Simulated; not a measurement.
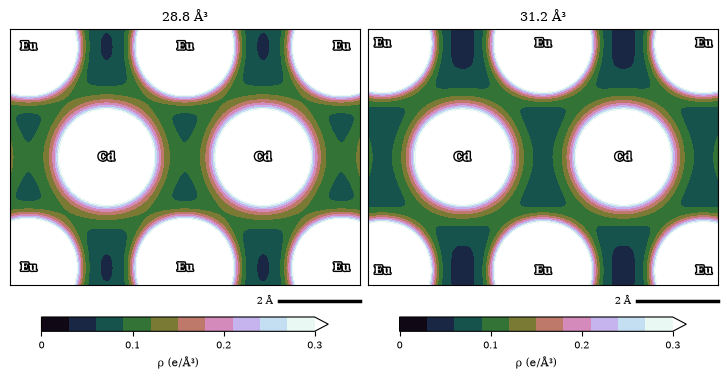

EuCd. The valence pseudo-density of cells scaled evenly to different volumes (given per atom above each panel), on the (11̄0) plane of each (indices in the axes of the cell below), at one length scale and on one colour scale.

A structure from a database of computed crystals, not necessarily the ambient phase; no Hubbard U on the f states and no spin–orbit coupling; spin-polarised.

All numbers below come from Kohn-Sham DFT of a periodic cell, PBE, built-in PAW.

The density is the valence pseudo-density of a PAW calculation; it isn't the true density close to the nuclei.

The largest cell:

```xyz
2
Lattice="3.9684 0.0000 0.0000 0.0000 3.9684 0.0000 0.0000 0.0000 3.9684" Properties=species:S:1:pos:R:3 pbc="T T T"
Eu    1.9842    1.9842    1.9842
Cd    0.0000    0.0000    0.0000
```

| volume (Å³/atom) | Eu–Cd contact in the plane (Å) | ρ at its midpoint (e/Å³) | pressure (GPa) | largest moment (μB) | 
| --- | --- | --- | --- | --- |
| 28.84 | 3.346 | 0.118 | 2.0 | 6.81 | 
| 30.05 | 3.392 | ? | ? | ? | 
| 31.25 | 3.437 | 0.103 | −0.6 | 6.85 | 

**Estimate the missing row, and compare with the calculation.**

Over the known rows ln ρ falls by 1.49 per Å of Eu–Cd distance (the line through the two), which gives 0.110 e/Å³ at 3.392 Å; the calculation gives 0.110 e/Å³. For the pressure, a straight line in volume between the neighbouring rows gives 0.7 GPa; the calculation gives 0.6. For the largest moment, a straight line in volume between the neighbouring rows gives 6.83 μB; the calculation gives 6.83.

Run times: 3 timed runs behind this (PBE single point; inputs of 2 atoms) took 3.7 to 5.3 s of wall time each, on 2 threads of Intel Xeon Platinum 8488C (Sapphire Rapids). Launch command: `dft run input.yaml --threads 2 --pin off --max-ram 5120MiB --backend cpu --events-out ev --progress --plain --runs-dir out`. The hosts were shared, and the program was a development build.
